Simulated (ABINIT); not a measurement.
# Single-point calculation, with input and output: SiC

System: SiC (2 atoms in the cell).
Method: Kohn-Sham DFT of a periodic cell, PBE, JTH PAW PBE v2.0, no spin polarisation (ABINIT 10.8.3).

The structure derives from an entry of the Crystallography Open Database.

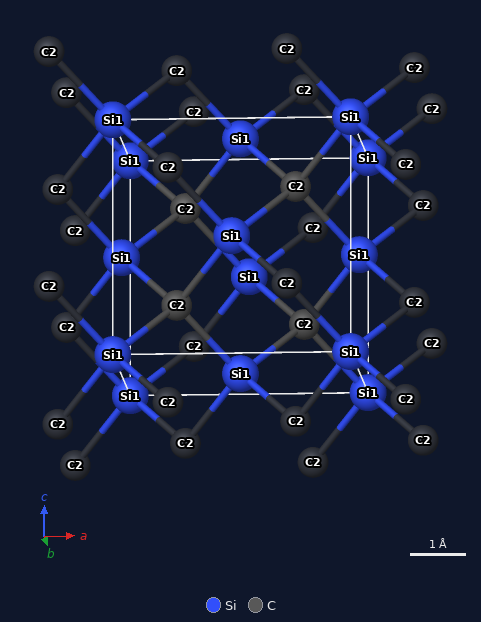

Fig. 1: The input geometry (ball-and-stick view of the cell 4 times as large as that of the calculation, set on its symmetry axes, seen at an oblique angle; neighbours outside the cell are drawn fainter; atoms are numbered from 1 in the order of the input).

**Input**
```
# Pseudopotentials
pp_dirpath "./"
pseudos "Si.GGA_PBE-JTH.xml, C.GGA_PBE-JTH.xml"

# Structure
acell 3*1.0
rprim
     0.0000000000     4.1177132256     4.1177132256
     4.1177132256     0.0000000000     4.1177132256
     4.1177132256     4.1177132256     0.0000000000
ntypat 2
znucl 14 6
natom 2
typat 1 2
xred
     0.0000000000     0.0000000000     0.0000000000
     0.7500000000     0.7500000000     0.7500000000

# Plane-wave basis
ecut 544.227725 eV
pawecutdg 40.0

# k points
kptopt 1
ngkpt 8 8 8
nshiftk 1
shiftk 0.0 0.0 0.0

# Exchange and correlation
ixc 11

# Bands and occupations
nband 8
occopt 3
tsmear 0.05 eV

# SCF cycle
nstep 100
tolvrs 1.0e-9

# Output
iomode 3
prtwf 0
prtden 0
prteig 0
prtebands 0
```

Machine: 1 thread of Arm Neoverse V1, 24 GiB of memory available, shared host.

Run as:
```bash
abinit run.abi > log 2>&1
```

**Output**
```
.Version 10.8.3 of ABINIT
 Symmetries : space group F-4 3 m (#216); Bravais cF (face-center cubic)
================================================================================
 Values of the parameters that define the memory need of the present run
     intxc =       0    ionmov =       0      iscf =      17    lmnmax =       8
     lnmax =       4     mgfft =      24  mpssoang =       2    mqgrid =    3001
     natom =       2  nloc_mem =       2    nspden =       1   nspinor =       1
    nsppol =       1      nsym =      24    n1xccc =       1    ntypat =       2
    occopt =       3   xclevel =       2
       mpw =         608          nfft =       13824          nkpt =          29
 PAW method is used; the additional fine FFT grid is defined by:
   mgfftf=        36    nfftf =     46656
================================================================================
================================================================================

--------------------------------------------------------------------------------
------------- Echo of variables that govern the present computation ------------
--------------------------------------------------------------------------------
 -outvars: echo values of preprocessed input variables --------
            acell      1.0000000000E+00  1.0000000000E+00  1.0000000000E+00 Bohr
              amu      2.80855000E+01  1.20110000E+01
             ecut      2.00000000E+01 Hartree
              ixc          11
         kptrlatt        8    0    0      0    8    0      0    0    8
          kptrlen      4.65866071E+01
            natom           2
            nband           8
            ngfft          24      24      24
          ngfftdg          36      36      36
             nkpt          29
            nstep         100
             nsym          24
           ntypat           2
           occopt           3
        pawecutdg      4.00000000E+01 Hartree
         pawxcdev           0
           prtden           0
        prtebands           0
           prteig           0
            prtwf           0
            rprim      0.0000000000E+00  4.1177132256E+00  4.1177132256E+00
                       4.1177132256E+00  0.0000000000E+00  4.1177132256E+00
                       4.1177132256E+00  4.1177132256E+00  0.0000000000E+00
          spgroup         216
           tolvrs      1.00000000E-09
           tsmear      1.83746611E-03 Hartree
            typat      1  2
           useylm           1
           xangst      0.0000000000E+00  0.0000000000E+00  0.0000000000E+00
                       3.2684999978E+00  3.2684999978E+00  3.2684999978E+00
            xcart      0.0000000000E+00  0.0000000000E+00  0.0000000000E+00
                       6.1765698384E+00  6.1765698384E+00  6.1765698384E+00
             xred      0.0000000000E+00  0.0000000000E+00  0.0000000000E+00
                       7.5000000000E-01  7.5000000000E-01  7.5000000000E-01
            znucl       14.00000    6.00000

================================================================================

 chkinp: Checking input parameters for consistency.

================================================================================
== DATASET  1 ==================================================================

--- !DatasetInfo
iteration_state: {dtset: 1, }
dimensions: {natom: 2, nkpt: 29, mband: 8, nsppol: 1, nspinor: 1, nspden: 1, mpw: 608, }
cutoff_energies: {ecut:  20.0, pawecutdg:  40.0, }
electrons: {nelect:   8.00000000E+00, charge:   0.00000000E+00, occopt:   3.00000000E+00, tsmear:   1.83746611E-03, }
meta: {optdriver: 0, ionmov: 0, optcell: 0, iscf: 17, paral_kgb: 0, }
...

 Exchange-correlation functional for the present dataset will be:
  GGA: Perdew-Burke-Ernzerhof functional - ixc=11
  J.P.Perdew, K.Burke, M.Ernzerhof, PRL 77, 3865 (1996)

 Real(R)+Recip(G) space primitive vectors, cartesian coordinates (Bohr,Bohr^-1):
 R(1)=  0.0000000  4.1177132  4.1177132  G(1)= -0.1214266  0.1214266  0.1214266
 R(2)=  4.1177132  0.0000000  4.1177132  G(2)=  0.1214266 -0.1214266  0.1214266
 R(3)=  4.1177132  4.1177132  0.0000000  G(3)=  0.1214266  0.1214266 -0.1214266
 Unit cell volume ucvol=  1.3963629E+02 bohr^3
 Angles (23,13,12)=  6.00000000E+01  6.00000000E+01  6.00000000E+01 degrees

 Coarse grid specifications (used for wave-functions):

 getcut: wavevector=  0.0000  0.0000  0.0000  ngfft=  24  24  24
         ecut(hartree)=     20.000   => boxcut(ratio)=   2.04720

 Fine grid specifications (used for densities):

 getcut: wavevector=  0.0000  0.0000  0.0000  ngfft=  36  36  36
         ecut(hartree)=     40.000   => boxcut(ratio)=   2.17138

--- Pseudopotential description ------------------------------------------------
- pspini: atom type   1  psp file is ./Si.GGA_PBE-JTH.xml
 Pseudopotential format is: paw10
 basis_size (lnmax)=  4 (lmn_size=  8), orbitals=   0   0   1   1
 Spheres core radius: rc_sph= 1.90944987
 Shapefunction is BESSEL type: shapef(r,l)=aa(1,l)*jl(q(1,l)*r)+aa(2,l)*jl(q(2,l)*r)
 Radius for shape functions =  1.60149249
 Compensation charge density is not taken into account in XC energy/potential

- pspini: atom type   2  psp file is ./C.GGA_PBE-JTH.xml
 Pseudopotential format is: paw10
 basis_size (lnmax)=  4 (lmn_size=  8), orbitals=   0   0   1   1
 Spheres core radius: rc_sph= 1.50736703
 Shapefunction is SIN type: shapef(r)=[sin(pi*r/rshp)/(pi*r/rshp)]**2
 Radius for shape functions =  1.30052589
 Compensation charge density is not taken into account in XC energy/potential

   7.28524040E+01                                ecore*ucvol(ha*bohr**3)
--------------------------------------------------------------------------------

================================================================================

--- !BeginCycle
iteration_state: {dtset: 1, }
solver: {iscf: 17, nstep: 100, nline: 4, wfoptalg: 10, }
tolerances: {tolvrs: 1.00E-09, }
...

     iter   Etot(hartree)      deltaE(h)  residm     nres2
 ETOT  1  -9.7742675597452    -9.774E+00 3.223E-01 2.420E+01
 ETOT  2  -9.7515887600044     2.268E-02 2.206E-02 2.889E+00
 ETOT  3  -9.7487732789416     2.815E-03 1.106E-02 4.426E-01
 ETOT  4  -9.7487664979631     6.781E-06 1.702E-03 4.278E-03
 ETOT  5  -9.7487493352628     1.716E-05 1.496E-03 5.544E-04
 ETOT  6  -9.7487538129280    -4.478E-06 3.946E-04 2.766E-05
 ETOT  7  -9.7487534720456     3.409E-07 2.377E-04 6.014E-07
 ETOT  8  -9.7487534917228    -1.968E-08 5.187E-05 5.932E-08
 ETOT  9  -9.7487534956190    -3.896E-09 2.978E-05 1.859E-08
 ETOT 10  -9.7487534953326     2.863E-10 6.473E-06 2.110E-09
 ETOT 11  -9.7487534954066    -7.395E-11 3.700E-06 1.715E-10

 At SCF step   11       nres2   =  1.72E-10 < tolvrs=  1.00E-09 =>converged.

 Cartesian components of stress tensor (hartree/bohr^3)
  sigma(1 1)= -9.47568195E-05  sigma(3 2)=  0.00000000E+00
  sigma(2 2)= -9.47568195E-05  sigma(3 1)=  0.00000000E+00
  sigma(3 3)= -9.47568195E-05  sigma(2 1)=  0.00000000E+00

--- !ResultsGS
iteration_state: {dtset: 1, }
comment   : Summary of ground state results
lattice_vectors:
- [  0.0000000,   4.1177132,   4.1177132, ]
- [  4.1177132,   0.0000000,   4.1177132, ]
- [  4.1177132,   4.1177132,   0.0000000, ]
lattice_lengths: [   5.82333,    5.82333,    5.82333, ]
lattice_angles: [ 60.000,  60.000,  60.000, ] # degrees, (23, 13, 12)
lattice_volume:   1.3963629E+02
convergence: {deltae: -7.395E-11, res2:  1.715E-10, residm:  3.700E-06, diffor: null, }
etotal    :  -9.74875350E+00
entropy   :   0.00000000E+00
fermie    :   3.10127747E-01
cartesian_stress_tensor: # hartree/bohr^3
- [ -9.47568195E-05,   0.00000000E+00,   0.00000000E+00, ]
- [  0.00000000E+00,  -9.47568195E-05,   0.00000000E+00, ]
- [  0.00000000E+00,   0.00000000E+00,  -9.47568195E-05, ]
pressure_GPa:   2.7878E+00
xred      :
- [  0.0000E+00,   0.0000E+00,   0.0000E+00, Si]
- [  7.5000E-01,   7.5000E-01,   7.5000E-01,  C]
cartesian_forces: # hartree/bohr
- [ -7.35657320E-29,   4.08698511E-29,   5.72177916E-29, ]
- [  7.35657320E-29,  -4.08698511E-29,  -5.72177916E-29, ]
force_length_stats: {min:   1.01765109E-28, max:   1.01765109E-28, mean:   1.01765109E-28, }
...

 Integrated electronic density in atomic spheres:
 ------------------------------------------------
 Atom  Sphere_radius  Integrated_density
    1        1.90945          1.69149573
    2        1.50737          2.56305710

================================================================================

 ----iterations are completed or convergence reached----

 Mean square residual over all n,k,spin=   17.808E-09; max=  36.997E-07
 reduced coordinates (array xred) for    2 atoms
       0.000000000000      0.000000000000      0.000000000000
       0.750000000000      0.750000000000      0.750000000000
 rms dE/dt=  3.5194E-28; max dE/dt=  5.3853E-28; dE/dt below (all hartree)
    1      -0.000000000000      0.000000000000      0.000000000000
    2       0.000000000000     -0.000000000000      0.000000000000

 cartesian coordinates (angstrom) at end:
    1      0.00000000000000     0.00000000000000     0.00000000000000
    2      3.26849999781472     3.26849999781472     3.26849999781472

 cartesian forces (hartree/bohr) at end:
    1     -0.00000000000000     0.00000000000000     0.00000000000000
    2      0.00000000000000    -0.00000000000000    -0.00000000000000
 frms,max,avg= 5.8754113E-29 7.3565732E-29   0.000E+00  0.000E+00  0.000E+00 h/b

 cartesian forces (eV/Angstrom) at end:
    1     -0.00000000000000     0.00000000000000     0.00000000000000
    2      0.00000000000000    -0.00000000000000    -0.00000000000000
 frms,max,avg= 3.0212580E-27 3.7829020E-27   0.000E+00  0.000E+00  0.000E+00 e/A
 length scales=  1.000000000000  1.000000000000  1.000000000000 bohr
              =  0.529177210544  0.529177210544  0.529177210544 angstroms
 Fermi (or HOMO) energy (hartree) =   0.31013   Average Vxc (hartree)=  -0.42066
 Eigenvalues (hartree) for nkpt=  29  k points:
 kpt#   1, nband=  8, wtk=  0.00195, kpt=  0.0000  0.0000  0.0000 (reduced coord)
  -0.28222    0.28491    0.28491    0.28491    0.51215    0.55207    0.55207    0.55207
      occupation numbers for kpt#   1
   2.00000    2.00000    2.00000    2.00000    0.00000    0.00000    0.00000    0.00000
 prteigrs : prtvol=0 or 1, do not print more k-points.

--- !EnergyTerms
iteration_state     : {dtset: 1, }
comment             : Components of total free energy in Hartree
kinetic             :  5.07487569203697E+00
hartree             :  1.17269133329910E+00
xc                  : -4.62223905222010E+00
Ewald energy        : -1.04656108845111E+01
psp_core            :  5.21729747847942E-01
local_psp           : -4.02233446212942E+00
PAW spherical_terms :  2.59213504458079E+00
internal            : -9.74875258109579E+00
'-kT*entropy'       : -8.79194512446068E-10
total_energy        : -9.74875258197499E+00
total_energy_eV     : -2.65277071924626E+02
...

--- !EnergyTermsDC
iteration_state     : {dtset: 1, }
comment             : '"Double-counting" decomposition of free energy'
band_energy         :  5.39856564360785E-01
Ewald energy        : -1.04656108845111E+01
psp_core            :  5.21729747847942E-01
xc_dc               : -1.75531345653344E+00
PAW spherical_terms :  1.41058453430842E+00
internal            : -9.74875349452739E+00
'-kT*entropy'       : -8.79194512446068E-10
total_energy_dc     : -9.74875349540658E+00
total_energy_dc_eV  : -2.65277096780366E+02
...

--- !EnergyTermsWithPAWCore
iteration_state     : {dtset: 1, }
comment             : 'Components of total free energy, including PAW core contributions'
Total energy        : -3.28154831337329E+02
Total energy DC     : -3.28154832250760E+02
Total energy (eV)   : -8.92954786400480E+03
Total energy DC (eV): -8.92954788886054E+03
...

 Cartesian components of stress tensor (hartree/bohr^3)
  sigma(1 1)= -9.47568195E-05  sigma(3 2)=  0.00000000E+00
  sigma(2 2)= -9.47568195E-05  sigma(3 1)=  0.00000000E+00
  sigma(3 3)= -9.47568195E-05  sigma(2 1)=  0.00000000E+00

-Cartesian components of stress tensor (GPa)         [Pressure=  2.7878E+00 GPa]
- sigma(1 1)= -2.78784188E+00  sigma(3 2)=  0.00000000E+00
- sigma(2 2)= -2.78784188E+00  sigma(3 1)=  0.00000000E+00
- sigma(3 3)= -2.78784188E+00  sigma(2 1)=  0.00000000E+00

== END DATASET(S) ==============================================================
================================================================================

 -outvars: echo values of variables after computation  --------
            acell      1.0000000000E+00  1.0000000000E+00  1.0000000000E+00 Bohr
           etotal     -9.7487534954E+00
            fcart     -7.3565731999E-29  4.0869851111E-29  5.7217791555E-29
                       7.3565731999E-29 -4.0869851111E-29 -5.7217791555E-29
            rprim      0.0000000000E+00  4.1177132256E+00  4.1177132256E+00
                       4.1177132256E+00  0.0000000000E+00  4.1177132256E+00
                       4.1177132256E+00  4.1177132256E+00  0.0000000000E+00
           strten     -9.4756819489E-05 -9.4756819489E-05 -9.4756819489E-05
                       0.0000000000E+00  0.0000000000E+00  0.0000000000E+00
           xangst      0.0000000000E+00  0.0000000000E+00  0.0000000000E+00
                       3.2684999978E+00  3.2684999978E+00  3.2684999978E+00
             xred      0.0000000000E+00  0.0000000000E+00  0.0000000000E+00
                       7.5000000000E-01  7.5000000000E-01  7.5000000000E-01
 Calculation completed.
```

**Key numbers**

```tsv
quantity	value
outcome	converged
space group (tolerance 0.01 Å)	F-43m (216)
electrons treated	8
free energy	−265.2771 eV
Fermi energy	8.439 eV
gap on the k-point mesh	1.36 eV
pressure	2.79 GPa
largest force (length of the vector)	under 0.001 eV/Å
wall time	6.3 s
peak memory	0.11 GiB
```
